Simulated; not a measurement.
**Geometry relaxation of Ir**

System: Ir (Fm-3m, 1 atom in the cell).
Method: DFT PBE, scalar-relativistic, plane waves, PAW, no spin polarisation.

The structure derives from an entry of the Crystallography Open Database. Figures and captions count atoms from 1; the log counts them from 0 in places.

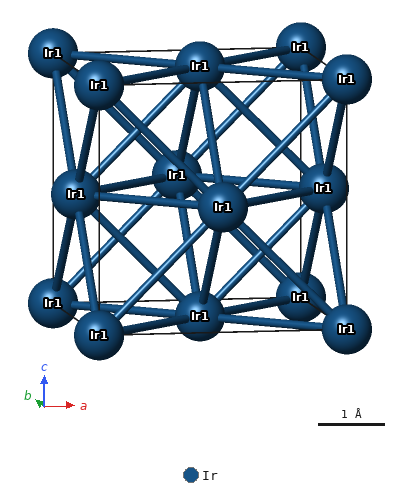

**Figure 1.** The structure as given in the input (ball-and-stick view of the cell 4 times as large as that of the calculation, set on its symmetry axes, seen slightly off an axis; atoms are numbered from 1 in the order of the input).

Key numbers:

- outcome: converged
- space group (tolerance 0.01 Å): Fm-3m (225)
- electrons treated: 17
- free energy: −11935.3134 eV
- Fermi energy: 25.077 eV
- gap on the k-point mesh: none (metallic)
- pressure: −0.02 GPa
- final volume: 14.50 Å³
- largest force (length of the vector) at the end: under 0.001 eV/Å
- final cell: a = 2.737 Å, b = 2.737 Å, c = 2.737 Å, α = 60.00°, β = 60.00°, γ = 60.00°
- hardware: 4 threads of Arm Neoverse V2, 24 GiB of memory available, shared host
- wall time: 2.4 s (CPU time 8.4 s)
- peak memory: 0.32 GiB

Spin–orbit coupling is left out, which matters for Ir.

Input:
```yaml
crystal:
  lattice:
    - [0.0, 1.9379712974, 1.9379712974]
    - [1.9379712974, 0.0, 1.9379712974]
    - [1.9379712974, 1.9379712974, 0.0]
  atoms:
    - { symbol: Ir, position: [0.0, 0.0, 0.0] }
basis:
  ecutwfc: 420
kpoints:
  mp_grid: { grid: [18, 18, 18] }
hamiltonian:
  xc: pbe
scf:
  occupations: { method: gaussian, width: 0.1 }
output:
  forces: true
  stress: true
  eigenvalues: true
  write_density: true
  write_potential: true
  elf: true
  volumetric_format: npy
relax:
  adjacent_minimum: "off"
  f_tol: 0.005
  max_steps: 80
  cell: { stress_tol: 0.05 }
```

Command:
```bash
dft run input.yaml --threads 4 --pin off --max-ram 10240MiB --backend cpu --events-out ev --progress --plain --runs-dir out
```

Log:
```
Engine: dft, aarch64-unknown-linux-gnu
Pseudopotentials: kind: paw
Pseudopotential: Ir, paw, valence charge 17, recommended cutoff 420 eV (normal), Ir.paw
Functional definition: PBE
  parameter kappa = 0.804
  parameter beta = 0.06672455060314922
  exchange = pbe_x(kappa = kappa, mu = beta*pi^2/3)
  correlation = pbe_c(beta = beta)
Crystal: 1 atoms, lattice volume = 14.557 Å³
Basis set: ecut = 420 eV, 283 PW (Γ), exchange–correlation on 40×40×40 points (8 copies of the dense FFT grid, shifted against one another)
Bands: 13, of which v1, the nominal top of the filled ones, is band 9 counted from 1 (8 counted from 0)
Symmetry: 48 space group operations
Space group: Fm-3m (ITA 225), of the structure as read, at distance tolerance 2.4e-5 Å
k-points: 195 of 5832
Non-local potential: Ir, projectors of the file, l = 0: 3, l = 1: 2, l = 2: 2, l = 3: 1
PAW form: soft (Blöchl's): semilocal exchange-correlation on the pseudo side does not see the compensation charge
PAW one-centre angular grid: Ir, 590 points (default); XC on 64 Gauss nodes
Initial density: superposition of atomic densities (neutral atoms: chi_scale 0, normalization atom), corrected by the library's trained network
Initial wavefunctions: pseudopotential atomic-orbital guess
Functional: x = pbe(κ = 0.804, μ = 0.2195149727645171), c = pbe(β = 0.06672455060314922)
SCF iter   1: F=—  HF=-11935.312082 eV  |F-HF|=—  |Δ(HF+E_count)|=         —  Δρ=3.90e-3  dr2=2.79e-4  ethr=1.77e-3  ⟨swp⟩=5.0  Hψ=12664  notcnv=0
preconditioner: auto → none  [metal: Δε(μ)=0.008 eV  Ē_g=13.891 eV  σ=0.100 eV  W_gap=0.04  n_scr=0 (ndim 8)  ℏωp=29.2 eV  f_vac=0.000  D(μ)=1.07/eV (n_scr^D=14)]
SCF iter   2: F=—  HF=-11935.312819 eV  |F-HF|=—  |Δ(HF+E_count)|=   7.37e-4  Δρ=2.02e-3  dr2=7.87e-5  ethr=1.64e-6  ⟨swp⟩=2.7  Hψ=5434  notcnv=0
SCF iter   3: F=—  HF=-11935.313129 eV  |F-HF|=—  |Δ(HF+E_count)|=   3.10e-4  Δρ=2.98e-4  dr2=1.23e-5  ethr=4.63e-7  ⟨swp⟩=2.0  Hψ=3354  notcnv=0
SCF iter   4: F=—  HF=-11935.313125 eV  |F-HF|=—  |Δ(HF+E_count)|=   3.98e-6  Δρ=8.53e-5  dr2=7.17e-7  ethr=7.22e-8  ⟨swp⟩=2.3  Hψ=3307  notcnv=0
iter 5 did not close the SCF: its close was put off for the readings that it lacked (scf_convergence_deferred on its scf_iter line)
SCF iter   5: F=-11935.313125 eV  HF=-11935.313125 eV  |F-HF|=3.34e-8  |Δ(HF+E_count)|=   1.87e-7  Δρ=3.04e-5  dr2=7.79e-8  ethr=4.22e-9  ⟨swp⟩=1.5  Hψ=2804  notcnv=0
SCF iter   6: F=-11935.313125 eV  HF=-11935.313125 eV  |F-HF|=5.51e-10  |Δ(HF+E_count)|=   1.54e-8  Δρ=2.93e-6  dr2=8.41e-10  ethr=4.58e-10  ⟨swp⟩=6.2  Hψ=13431  notcnv=0
SCF 1 converged in 6 iterations: F = -11935.313125 eV  dr2 = 8.41e-10
  greatest PAW one-centre occupation: 1.000 electrons in one spin orbital (limit 2), on the Ir atom at site 0 (counted from 0), in its partial waves of l = 0
relax step   1: F+E_penalty+E_count = -11935.31312461 eV  Δ(F+E_penalty+E_count) = +0.000e0 eV  max|allowed force component| = 0.000e0 eV/Å  Δτ_max = 0.0000 Å  P = -1.429 GPa  Ω = 14.557 Å³  (6 SCF iters, dr2 threshold 1.00e-7 eV, accepted)
Crystal: 1 atoms, lattice volume = 14.383 Å³
Initial density: handed on by an earlier stage of this run
Initial wavefunctions: those handed on with the density
iter 1 solved again at ethr=1.42e-7 eV; its pass at ethr=3.10e-3 eV (dr2=2.42e-5 eV) is discarded
SCF iter   1: F=—  HF=-11935.312501 eV  |F-HF|=—  |Δ(HF+E_count)|=         —  Δρ=5.42e-4  dr2=2.64e-5  ethr=1.42e-7  ⟨swp⟩=2.1  Hψ=16814  notcnv=0
preconditioner: auto → none  [metal: Δε(μ)=0.010 eV  Ē_g=14.033 eV  σ=0.100 eV  W_gap=0.06  n_scr=0 (ndim 8)  ℏωp=29.4 eV  f_vac=0.000  D(μ)=1.04/eV (n_scr^D=14)]
SCF iter   2: F=—  HF=-11935.312497 eV  |F-HF|=—  |Δ(HF+E_count)|=   3.69e-6  Δρ=2.28e-4  dr2=1.97e-6  ethr=1.42e-7  ⟨swp⟩=2.1  Hψ=3483  notcnv=0
SCF iter   3: F=—  HF=-11935.312498 eV  |F-HF|=—  |Δ(HF+E_count)|=   9.98e-7  Δρ=9.99e-5  dr2=3.77e-7  ethr=1.16e-8  ⟨swp⟩=1.3  Hψ=2874  notcnv=0
SCF iter   4: F=-11935.312498 eV  HF=-11935.312498 eV  |F-HF|=1.84e-10  |Δ(HF+E_count)|=   3.24e-7  Δρ=4.67e-6  dr2=9.31e-10  ethr=5.88e-10  ⟨swp⟩=7.4  Hψ=13457  notcnv=0
SCF 2 converged in 4 iterations: F = -11935.312498 eV  dr2 = 9.31e-10
relax step   2: F+E_penalty+E_count = -11935.31249824 eV  Δ(F+E_penalty+E_count) = +6.264e-4 eV  max|allowed force component| = 0.000e0 eV/Å  Δτ_max = 0.0000 Å  P = +2.794 GPa  Ω = 14.383 Å³  energy of the carried Pulay correction = +8.793e-5 eV  (4 SCF iters, dr2 threshold 1.00e-7 eV, rejected (line search))
Crystal: 1 atoms, lattice volume = 14.498 Å³
iter 1 solved again at ethr=5.10e-8 eV; its pass at ethr=3.10e-3 eV (dr2=8.67e-6 eV) is discarded
SCF iter   1: F=—  HF=-11935.313427 eV  |F-HF|=—  |Δ(HF+E_count)|=         —  Δρ=3.55e-4  dr2=1.14e-5  ethr=5.10e-8  ⟨swp⟩=2.5  Hψ=16889  notcnv=0
preconditioner: auto → none  [metal: Δε(μ)=0.008 eV  Ē_g=13.940 eV  σ=0.100 eV  W_gap=0.05  n_scr=0 (ndim 8)  ℏωp=29.3 eV  f_vac=0.000  D(μ)=1.06/eV (n_scr^D=14)]
SCF iter   2: F=—  HF=-11935.313426 eV  |F-HF|=—  |Δ(HF+E_count)|=   8.14e-7  Δρ=1.50e-4  dr2=8.60e-7  ethr=5.10e-8  ⟨swp⟩=2.0  Hψ=3459  notcnv=0
SCF iter   3: F=—  HF=-11935.313425 eV  |F-HF|=—  |Δ(HF+E_count)|=   1.08e-6  Δρ=6.54e-5  dr2=1.64e-7  ethr=5.06e-9  ⟨swp⟩=1.2  Hψ=2816  notcnv=0
SCF iter   4: F=—  HF=-11935.313425 eV  |F-HF|=—  |Δ(HF+E_count)|=   1.40e-7  Δρ=3.00e-6  dr2=3.83e-10  ethr=9.67e-10  ⟨swp⟩=2.0  Hψ=3537  notcnv=0
SCF iter   5: F=-11935.313425 eV  HF=-11935.313425 eV  |F-HF|=3.64e-12  |Δ(HF+E_count)|=  1.93e-10  Δρ=6.98e-8  dr2=4.87e-13  ethr=1.00e-12  ⟨swp⟩=3.9  Hψ=11575  notcnv=0
SCF 3 converged in 5 iterations: F = -11935.313425 eV  dr2 = 4.87e-13
relax step   3: F+E_penalty+E_count = -11935.31342515 eV  Δ(F+E_penalty+E_count) = -3.005e-4 eV  max|allowed force component| = 0.000e0 eV/Å  Δτ_max = 0.0000 Å  P = -0.023 GPa  Ω = 14.498 Å³  energy of the carried Pulay correction = +2.988e-5 eV  (5 SCF iters, accepted)
Initial wavefunctions: pseudopotential atomic-orbital guess (no wavefunctions were taken with the density)
iter 1 solved again at ethr=2.79e-8 eV; its pass at ethr=3.10e-3 eV (dr2=4.75e-6 eV) is discarded
SCF iter   1: F=—  HF=-11935.313393 eV  |F-HF|=—  |Δ(HF+E_count)|=         —  Δρ=1.40e-5  dr2=4.68e-9  ethr=2.79e-8  ⟨swp⟩=3.0  Hψ=19481  notcnv=0
preconditioner: auto → none  [metal: Δε(μ)=0.009 eV  Ē_g=13.939 eV  σ=0.100 eV  W_gap=0.05  n_scr=0 (ndim 8)  ℏωp=29.3 eV  f_vac=0.000  D(μ)=1.06/eV (n_scr^D=14)]
SCF iter   2: F=—  HF=-11935.313394 eV  |F-HF|=—  |Δ(HF+E_count)|=   7.45e-7  Δρ=6.50e-6  dr2=9.14e-10  ethr=2.75e-11  ⟨swp⟩=2.2  Hψ=4155  notcnv=0
SCF iter   3: F=—  HF=-11935.313394 eV  |F-HF|=—  |Δ(HF+E_count)|=  1.04e-10  Δρ=7.56e-7  dr2=4.77e-11  ethr=5.38e-12  ⟨swp⟩=3.0  Hψ=3654  notcnv=0
SCF iter   4: F=-11935.313394 eV  HF=-11935.313394 eV  |F-HF|=1.82e-12  |Δ(HF+E_count)|=  3.64e-12  Δρ=2.51e-7  dr2=2.14e-12  ethr=1.00e-12  ⟨swp⟩=5.0  Hψ=9300  notcnv=0
SCF 4 converged in 4 iterations: F = -11935.313394 eV  dr2 = 2.14e-12
relax step   4: F+E_penalty+E_count = -11935.31339381 eV  Δ(F+E_penalty+E_count) = +3.135e-5 eV  max|allowed force component| = 0.000e0 eV/Å  Δτ_max = 0.0000 Å  P = -0.019 GPa  Ω = 14.498 Å³  stress off target by 1.94e-2 GPa  SCF on the basis re-selected at this cell (its energy is not comparable with the rows above)  (4 SCF iters)
```

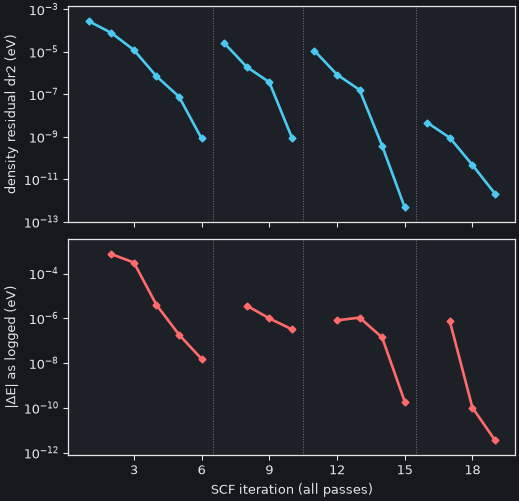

**Figure 2.** Convergence of the self-consistent field: density residual dr2 and size of the energy change against the SCF iteration. The dotted lines part the SCF passes of the relaxation: geometry steps, rejected trials and re-solves on a re-selected basis. The passes take 6, 4, 5 and 4 iterations.

```
basis re-selected at this cell: Δ(F+E_penalty+E_count) = +3.135e-5 eV, ΔP = +0.004 GPa vs the last step (what re-selecting the basis moved, of the pressure what is left beyond the Pulay correction that the steps carried, after the strain that the cell walked since its last selection, with what the two solves' SCF thresholds leave and, on support functions, any second-order correction that the steps lacked; it is no measure of the basis error at this ecutwfc). This SCF's stress stands 1.94e-2 GPa from its target on what of the cell is left free (relax.cell.stress_tol is 5.00e-2 GPa) and its largest allowed force component is 0.00e0 eV/Å (relax.f_tol is 5.00e-3 eV/Å): within both
SCF converged after 4 iterations
Free energy (F): -11935.313394 eV
Harris-Foulkes:  -11935.313394 eV  (|F-HF|=1.82e-12)
Internal energy: -11935.308092 eV  (E = F + TS)
E sigma→0 (E₀):  -11935.310743 eV
Entropy (-TS):   -0.005302 eV (-5.302 meV/atom)
Fermi energy:    25.076966 eV
--- Per-component energies (eV) ---
  E_band       = -93.846661
  E_kinetic    = 622.430093
  E_local      = -1091.713223  (includes V_loc(G=0)·N_el)
  E_nonlocal   = 72.521777
  E_hartree    = 417.299293
  E_xc         = -267.838500
  E_vxc        = -299.924692  (∫ρ·V_xc dr)
  E_paw        = -9223.323641  (= ΣΔE_a)
  E_vpaw       = -231.759270  (= ΣTr[D̂ρ^β])
  E_aug_tail   = 0.000054  (compensation charges beyond the density's cutoff)
  E_ewald      = -2464.683945
  E_smearing   = -0.005302  (= −TS)
  E_closure    = 0.000000  (closes the sum)
  Σ components = -11935.313394   (vs F -11935.313394, Δ=0.00e0)
--- Forces (eV/Å), atoms counted from 1 ---
  atom   1  Ir     0.00000000    -0.00000000     0.00000000
  max |Σ_I F_I| component: 2.26e-32 eV/Å
--- Stress (GPa, compression-positive) ---
       -0.019412       0.000000      -0.000000
        0.000000      -0.019412       0.000000
       -0.000000       0.000000      -0.019412
  P = ⅓ Tr σ = -0.0194 GPa (-0.194 kbar)
--- Band table (eV; the first three rows and the last of 195) ---
  k-point 0: bands = ["-67.7588", "-24.2656", "-24.2656", "-24.2656", "14.1762", "21.2968", "21.2968", "21.2968", "23.8887", "23.8887", "38.7149", "44.0914", "44.0914"]
  k-point 1: bands = ["-67.7571", "-24.2883", "-24.2687", "-24.2687", "14.3110", "21.2251", "21.3547", "21.3547", "23.8510", "23.8510", "38.9464", "43.4450", "44.3136"]
  k-point 2: bands = ["-67.7520", "-24.3532", "-24.2777", "-24.2777", "14.7019", "21.0407", "21.5062", "21.5062", "23.7689", "23.7689", "39.5831", "42.1204", "44.9618"]
  k-point 194: bands = ["-67.6806", "-24.7802", "-24.7083", "-24.5412", "18.9272", "19.8466", "20.8665", "23.4079", "26.4745", "33.0046", "33.2214", "34.5066", "38.0565"]
--- Relaxed structure (3 steps of the walk, 2 accepted, 1 SCFs on fresh bases) ---
  F+E_penalty+E_count = -11935.31339381 eV   max|allowed force component| = 0.000e0 eV/Å   (the final SCF, on the basis selected at the relaxed cell)
  cell:  # Å, volume = 14.4975 Å³
    - [2.0381488131582358e-34, 1.9353284930203931, 1.9353284930203931]
    - [1.9353284930203931, -1.0190744065791179e-34, 1.9353284930203931]
    - [1.9353284930203931, 1.9353284930203931, 0.0]
  atoms:
    - { symbol: Ir, position: [0.0, 0.0, 0.0] }
```

Trajectory as extended XYZ (Å, eV, eV/Å), 4 frames, from step=1 to step=4:
```
1
Lattice="0.0000 1.9380 1.9380 1.9380 0.0000 1.9380 1.9380 1.9380 0.0000" Properties=species:S:1:pos:R:3:forces:R:3 step=1 energy=-11935.31313 pressure_GPa=-1.43
Ir    0.0000    0.0000    0.0000    0.0000   0.0000   0.0000
1
Lattice="0.0000 1.9302 1.9302 1.9302 0.0000 1.9302 1.9302 1.9302 0.0000" Properties=species:S:1:pos:R:3:forces:R:3 step=2 energy=-11935.31250 pressure_GPa=2.79 accepted=F
Ir    0.0000    0.0000    0.0000    0.0000   0.0000   0.0000
1
Lattice="0.0000 1.9353 1.9353 1.9353 0.0000 1.9353 1.9353 1.9353 0.0000" Properties=species:S:1:pos:R:3:forces:R:3 step=3 energy=-11935.31343 pressure_GPa=-0.02
Ir    0.0000    0.0000    0.0000    0.0000   0.0000   0.0000
1
Lattice="0.0000 1.9353 1.9353 1.9353 0.0000 1.9353 1.9353 1.9353 0.0000" Properties=species:S:1:pos:R:3:forces:R:3 step=4 energy=-11935.31339 pressure_GPa=-0.02
Ir    0.0000    0.0000    0.0000    0.0000   0.0000   0.0000
```

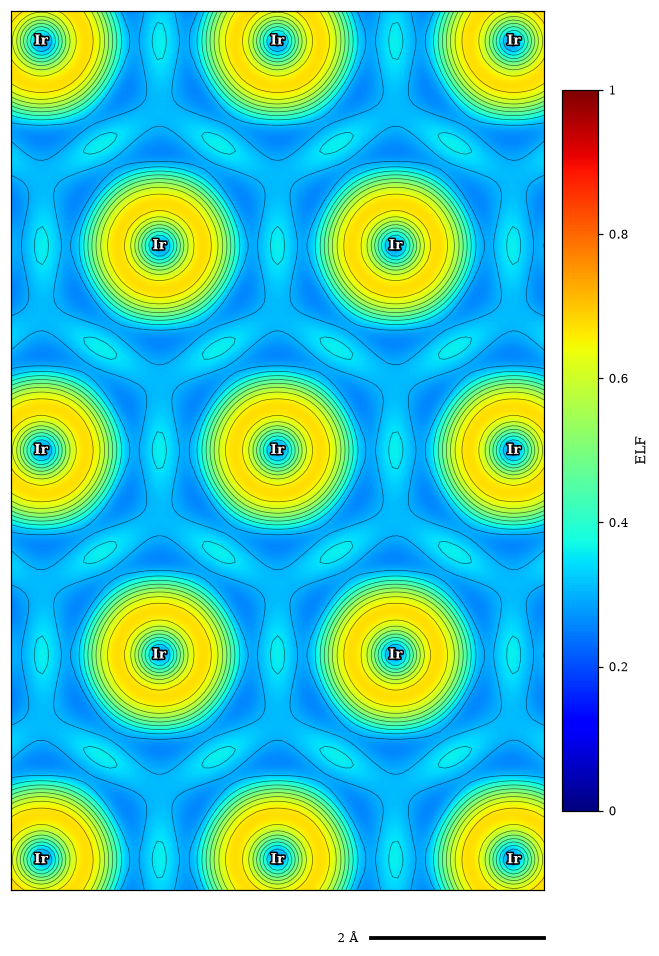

**Figure 3.** ELF on the (111) plane of the conventional cell. Atoms in the plane: Ir. Ir–Ir (2.74 Å): the ELF is about 0.35 at the midpoint, which marks metallic bonding. The strong features right at Ir lie inside the PAW spheres (semicore, d or f shells) and say nothing about bonding. The fields are those of the smooth PAW valence density.

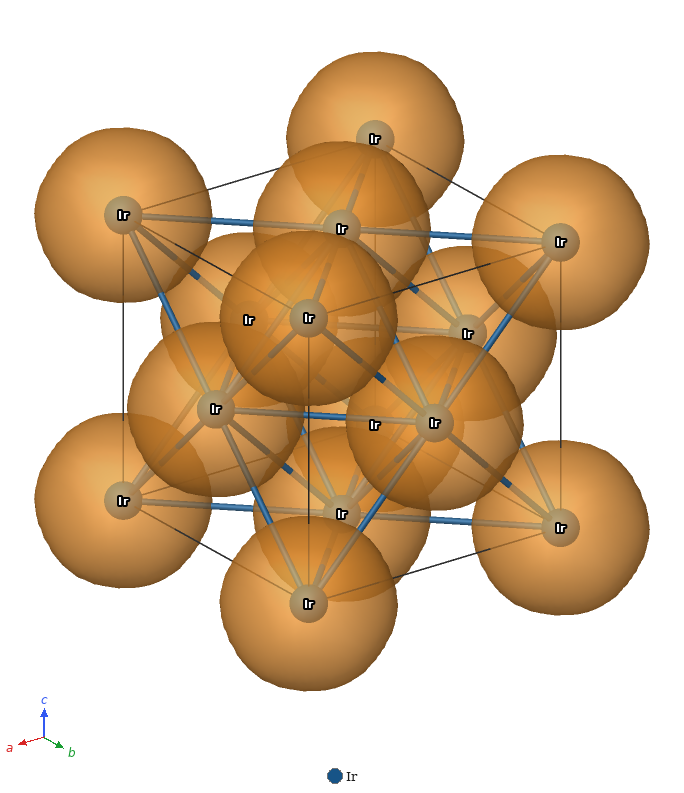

**Figure 4.** Isosurface of the valence charge density (pseudo) at 0.6 e/Å³ (orange), seen at an oblique angle. Sticks mark near contacts. The outline is the cell set on symmetry axes. At this value the density breaks into separate islands; it holds about 80 % of the electrons treated as valence (semicore included). It is pinched off along the Ir–Ir (2.74 Å) contacts. On the grid the lowest density along these lines, outside the cores, is 0.43 e/Å³ (Ir–Ir, 2.74 Å).
